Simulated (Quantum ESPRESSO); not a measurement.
## HfC: 7 runs along one coordinate

System: HfC (P6₃/mmc, 4 atoms in the cell).
Method: Kohn-Sham DFT of a periodic cell, r2SCAN, SG15 PBE 1.2, no spin polarisation (Quantum ESPRESSO 7.5).

The 7 runs differ only in the geometry, by an even scaling of the cell at fixed fractional positions. The structure derives from a Materials Project entry.

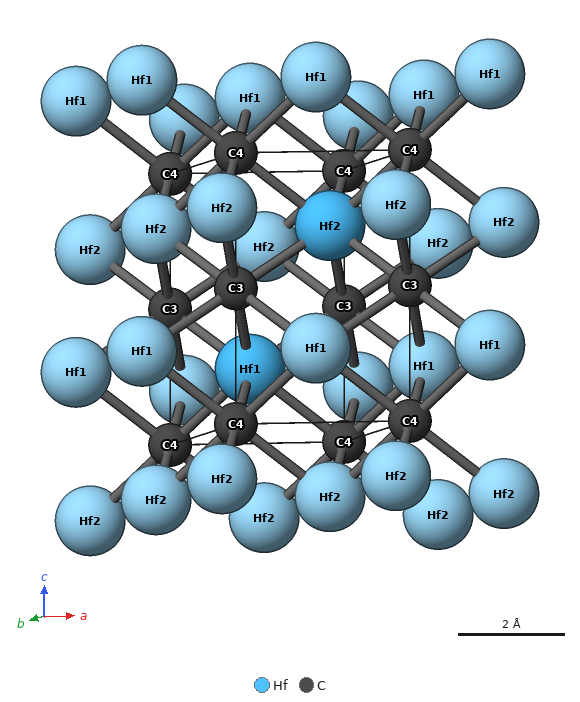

Figure 1. The structure of run 4 (ball-and-stick view of the cell of the calculation, seen at an oblique angle; neighbours outside the cell are drawn fainter; atoms are numbered from 1 in the order of the input). An atom can appear more than once, as a periodic image.

### Input of run 4
```
&CONTROL
  calculation = 'scf'
  prefix = 'pwscf'
  outdir = './tmp'
  pseudo_dir = './pseudo'
  tprnfor = .true.
  tstress = .true.
  disk_io = 'nowf'
/
&SYSTEM
  ibrav = 0
  nat = 4
  ntyp = 2
  ecutwfc = 88
  nbnd = 40
  input_dft = 'r2scan'
  occupations = 'smearing'
  smearing = 'fd'
  degauss = 0.00367493
  nosym = .true.
  nr1 = 48
  nr2 = 48
  nr3 = 60
/
&ELECTRONS
  conv_thr = 1d-08
  electron_maxstep = 120
  mixing_beta = 0.5
/
ATOMIC_SPECIES
Hf   178.4900 Hf_ONCV_PBE-1.2.upf
C     12.0110 C_ONCV_PBE-1.2.upf
CELL_PARAMETERS angstrom
   3.3428660531    0.0000000000    0.0000000000
  -1.6714330265    2.8950069234    0.0000000000
   0.0000000000    0.0000000000    5.2027140000
ATOMIC_POSITIONS crystal
Hf     0.3333333333    0.6666666667    0.2500000000
Hf     0.6666666667    0.3333333333    0.7500000000
C      0.0000000000    0.0000000000    0.5000000000
C      0.0000000000    0.0000000000    0.0000000000
K_POINTS automatic
5 5 3 0 0 0
```

Command:
```bash
OMP_NUM_THREADS=1 mpirun -n 2 pw.x -nk 2 -in pw.in > pw.out
```

Lattice vectors (Å) and fractional positions of run 4:
```
   3.342866    0.000000    0.000000
  -1.671433    2.895007    0.000000
   0.000000    0.000000    5.202714
Hf  0.333333  0.666667  0.250000
Hf  0.666667  0.333333  0.750000
C   0.000000  0.000000  0.500000
C   0.000000  0.000000  0.000000
```

Run 5 differs from it as follows:
```diff
-   3.3428660531    0.0000000000    0.0000000000
-  -1.6714330265    2.8950069234    0.0000000000
-   0.0000000000    0.0000000000    5.2027140000
+   3.3650048841    0.0000000000    0.0000000000
+  -1.6825024420    2.9141797134    0.0000000000
+   0.0000000000    0.0000000000    5.2371700637
```

### Results, with one run withheld

| run | volume per atom (Å³) | free energy per atom, from the lowest run given (meV) | pressure (GPa) |
| --- | --- | --- | --- |
| 1 | 11.832 | 1.66 | 3.82 |
| 2 | 12.084 | 0.00 | −1.65 |
| 3 | 12.336 | 6.50 | −6.57 |
| 4 | 12.587 | 20.35 | −11.04 |
| 5 | 12.839 | ? | ? |
| 6 | 13.091 | 67.32 | −18.65 |
| 7 | 13.343 | 99.16 | −21.88 |

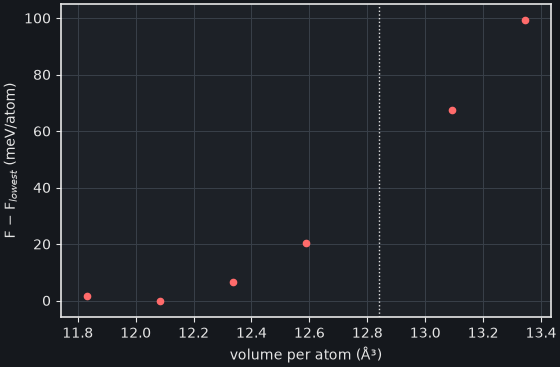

Figure 2. Free energy per atom of the runs given; the dotted line marks run 5.

Estimate the energy of run 5 from the others.

A cubic polynomial in V^(−2/3) (the Birch–Murnaghan form), fitted to the 6 runs given, misses them by at most 0.01 meV per atom. With x = V^(−2/3) − 0.18540 Å⁻², it reads F = 16.392 − 6313 x + 5.9232e+05 x² + 1.2427e+05 x³ (meV per atom). At run 5 it gives 40.85 meV per atom, and the run itself gives 40.85. The slope of the fit gives a pressure −dF/dV of −15.00 GPa there, and the run prints −15.04 GPa. The fit has its minimum at 12.006 Å³ per atom, where V d²F/dV² gives 256 GPa. Cell shape and fractional positions are held, so this is the stiffness under even scaling; the relaxed bulk modulus wasn't computed.

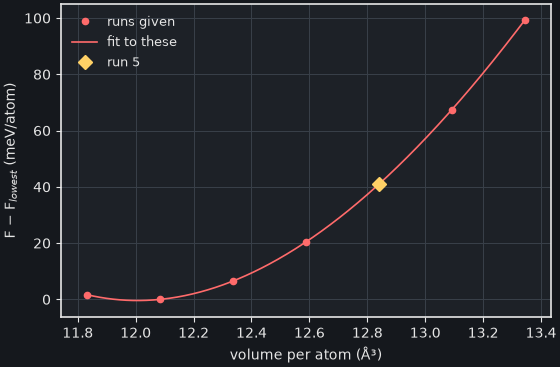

Figure 3. The fit and the withheld run.

### Some lines of the output (run 5)
```
[...]
     total energy              =    -915.40443357 Ry
     total energy              =    -915.40858137 Ry
     total energy              =    -915.40832624 Ry
     total energy              =    -915.40850479 Ry
     total energy              =    -915.40856957 Ry
     total energy              =    -915.40857114 Ry
     total energy              =    -915.40857123 Ry
     total energy              =    -915.40857126 Ry
     total energy              =    -915.40857129 Ry
     the Fermi energy is    23.4163 ev
!    total energy              =    -915.40857129 Ry
     The total energy is F=E-TS. E is the sum of the following terms:
     Computing stress (Cartesian axis) and pressure
          total   stress  (Ry/bohr**3)                   (kbar)     P=     -150.37
```

Notes: Further notes kept with the run: potentials made for another functional. Notes on the run: SCF correction compared to forces is large. Points of doubt noted for this run: coarse mesh; potentials made for another functional. Spin–orbit coupling is left out, which matters for Hf.

Time and hardware: 7 timed runs behind this (r2SCAN single point; inputs of 4 atoms) took 5 to 6 min of wall time each (median 5.4 min), on 2 MPI ranks of Arm Neoverse V1. The hosts were shared with other jobs, which can slow a run.
